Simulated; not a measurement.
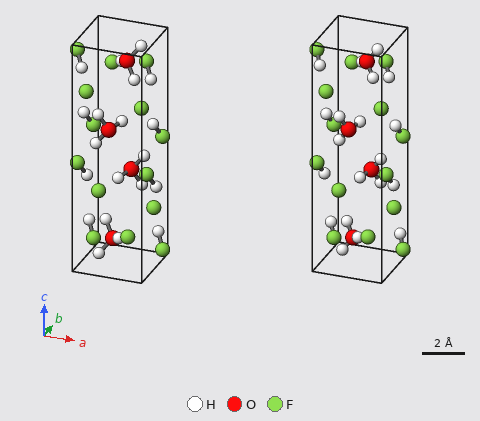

Two geometries of a crystal of H$_{4}$OF$_{2}$ (set up in P2_1/c), drawn at one scale. One is the start of a relaxation, the other its converged end. Style: ball-and-stick. Shown: the cell of the calculation, slightly off an axis.

These are results of DFT, PBE, plane-wave PAW, default files, scalar-relativistic, not measurements. Set-up: plane-wave cutoff 420 eV; k-point mesh 6 × 4 × 2; occupations fermi dirac; smearing width 0.02 eV; no spin polarisation; atoms relaxed in a fixed cell; force threshold 0.02 eV/Å; at most 60 steps.

Q: Which one is relaxed?

A: The left one is the relaxed one. The largest moves, 0.25 Å, are those of H atoms. By element the largest moves are H 0.25 Å, F 0.05 Å, O 0.04 Å. The cell doesn't change. Near-neighbour distances that change, for instance: H–O 0.794 → 1.013 Å, F–H 0.873 → 1.024 Å, H–O 0.887 → 1.029 Å, H–O 0.905 → 1.033 Å. Among the angles between lasting bonds that change: H–O–H 106.0° → 109.7°, H–O–H 114.3° → 111.8°. The space group stays P2_1/c (No. 14). Over 8 geometry steps the energy falls by 10.463 eV per cell of the calculation. Largest force component: 14 eV/Å at the start, 0.0039 eV/Å at the end.

Time and hardware: the run behind this (28 atoms in its input) took 3.8 min of wall time on one thread of Arm Neoverse V1. Launch command: `dft run input.yaml --threads 1 --pin off --max-ram 3072MiB --backend cpu --events-out ev --progress --plain --runs-dir out`. The host was shared, so the time is rough. The program was a development build.
